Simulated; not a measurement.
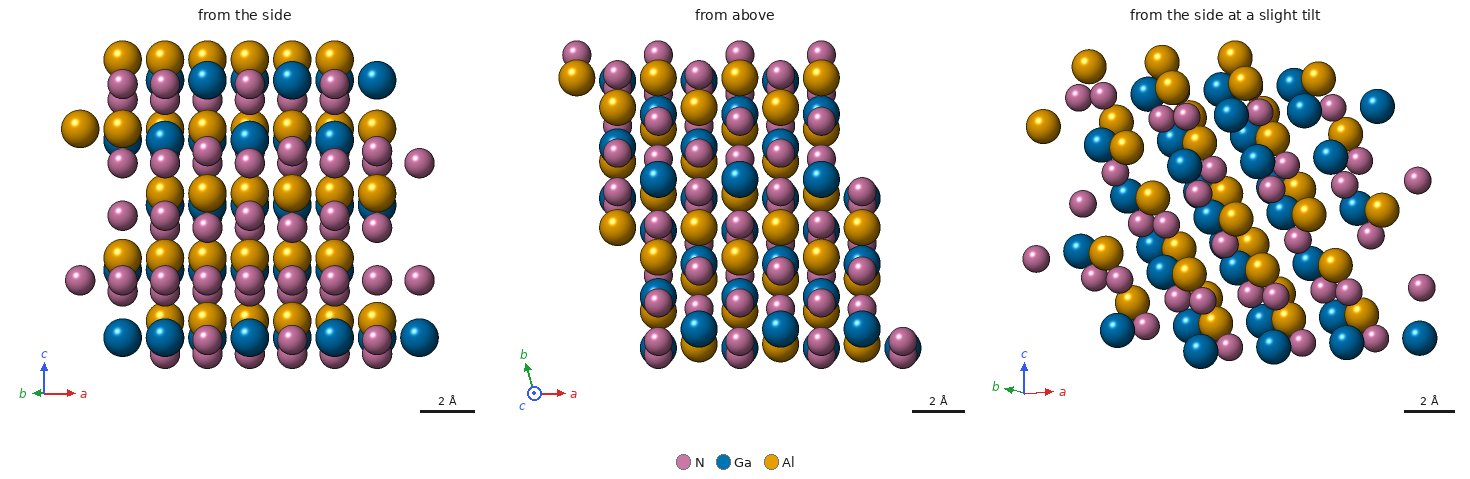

A spheres-only picture of a periodic slab, seen from the side, from above and from the side at a slight tilt. The surface normal points up in side views; the vacuum is left out. 3×2 cells are drawn in the plane, with atoms at the edges repeated.

The cell holds 5 Al, 5 Ga, 10 N. The slab was cut from bulk AlGaN2 (P3m1).

Read the thickness off the scale bar.

About 11 Å from the lowest to the highest atom.

Give the Miller indices of the face.

(0 1 1).

Level of theory and settings: unnamed code, DFT PBEsol, scalar-relativistic, plane waves, PAW, E_cut = 420 eV, k-point mesh 9×5×1, Gaussian smearing of 0.05 eV, no spin polarisation.

How large is the work function at the top and at the bottom?

4.32 eV at the top and 7.35 eV at the bottom.

Provenance: a structure based on an entry of the Materials Project, from which, or from its relaxed cell, a slab was cut. The atoms were relaxed in a fixed cell with DFT PBEsol, scalar-relativistic, plane waves, PAW.

Run time: the PBEsol relaxation behind this (20 atoms in its input) took 6.9 min (wall time) on 2 threads of Intel Xeon Platinum 8375C (Ice Lake), with a peak memory of 1.3 GiB. The host was shared with other jobs. The program was a development build.
